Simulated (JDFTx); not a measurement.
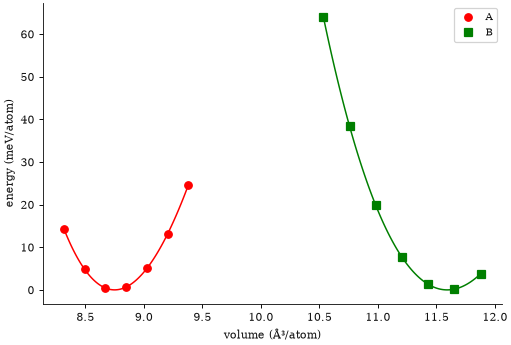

The figure compares two calculations of the energy against volume, each curve from its own zero. The first is for BeCo, space group Pm-3m (No. 221).

The cell holds 2 atoms.

Computed with JDFTx 1.7.0 (patched build): plane-wave DFT, collinear spins; energies at scaled volumes of the given cell, shape and fractions fixed, counted from the fit's minimum, third-order Birch-Murnaghan fit. Level: PBE, collinear spin.

- k mesh: 10×10×10
- occupations: Fermi–Dirac
- smearing width: 0.05 eV
- potentials: PseudoDojo SR PBE 0.5 standard
- wave cutoff: 1306 eV
- density cutoff: 10450 eV

In the second, Be is replaced by Al on all its sites, which gives AlCo in the same structure. The second calculation uses k mesh 9×9×9.

Which of A and B is the second calculation, and what did the change do?

B. The equilibrium volume rises from 8.75 to 11.59 Å³/atom (+32 %) and the bulk modulus falls from 196 to 180 GPa (−8.2 %).

V0 and the bulk modulus come from third-order Birch–Murnaghan fits.
